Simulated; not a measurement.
System: HgO, space group P3_121 (No. 152).

Structure:
```
Hg O
1.0
     3.65938    0.00000    0.00000
    -1.82969    3.16912    0.00000
     0.00000    0.00000    8.85736
Hg O
3 3
Direct
  0.23352 0.23352 0.50000
  0.00000 0.76648 0.16667
  0.76648 0.00000 0.83333
  0.55039 0.55039 0.00000
  0.00000 0.44961 0.66667
  0.44961 0.00000 0.33333
```

One of the inputs:
```
crystal:
  lattice:
    - [3.6610645134, 0.0, 0.0]
    - [-1.8305322567, 3.1705748735, 0.0]
    - [0.0, 0.0, 8.8492141202]
  atoms:
    - { symbol: Hg, position: [0.2351146888, 0.2351146888, 0.5] }
    - { symbol: Hg, position: [0.0, 0.7648853112, 0.1666666667] }
    - { symbol: Hg, position: [0.7648853112, 0.0, 0.8333333333] }
    - { symbol: O, position: [0.5486296778, 0.5486296778, 0.0] }
    - { symbol: O, position: [0.0, 0.4513703222, 0.6666666667] }
    - { symbol: O, position: [0.4513703222, 0.0, 0.3333333333] }
basis:
  ecutwfc: 420
  ecutrho_ratio: 4
kpoints:
  mp_grid: { grid: [8, 8, 4] }
hamiltonian:
  xc: revpbe
  dispersion: d4
scf:
  occupations: { method: gaussian, width: 0.05 }
output:
  forces: true
  stress: true
  eigenvalues: true
relax:
  f_tol: 0.01
  max_steps: 40
  cell: { stress_tol: 0.1, fix: [volume] }
```

Run as:
```bash
dft run input.yaml --threads 4 --pin off --max-ram 8192MiB --backend cpu --events-out ev --progress --plain --runs-dir out
```

Calculation: plane-wave density functional theory, PAW datasets, Gaussian smearing 0.05 eV: equation of state, the given zero-pressure cell scaled in volume with shape and atoms relaxed (as far as symmetry leaves them free). Level: revPBE with D4, no spin polarisation. The state reached is without moments.

```tsv
setting	value
exact exchange fraction	0
fraction rule	fixed
exchange screening	0 1/Å
wave cutoff	420 eV
k mesh	8×8×4
```

V(given) is 17.12 Å³/atom.

What does the calculation give for the energy above the given cell against V/V(given)? The V/V(given) takes the values 0.96, 0.98, 1.00, 1.02, 1.04.

The energy above the given cell is 3.00 meV/atom at V/V(given) 0.96 and 2.27 meV/atom at 1.04; the lowest computed point is at V/V(given) 1.00 (0.00 meV/atom). The bulk modulus is 30.4 GPa. The gap on the k mesh is 1.42 eV.

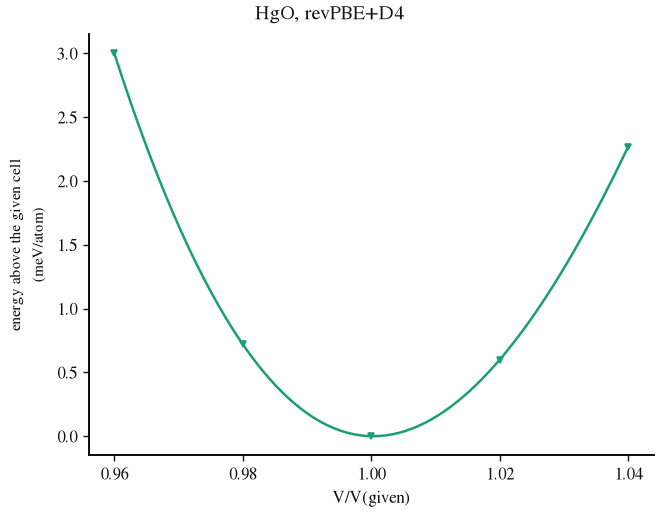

Limits of the calculation: no spin-orbit coupling, which matters for these elements.

Timing: 5 of the runs behind this (inputs of 6 atoms) took 17 to 22 s of wall time each (median 17 s), on 4 threads of Arm Neoverse V1. The hosts were shared with other jobs. The program was a development build.
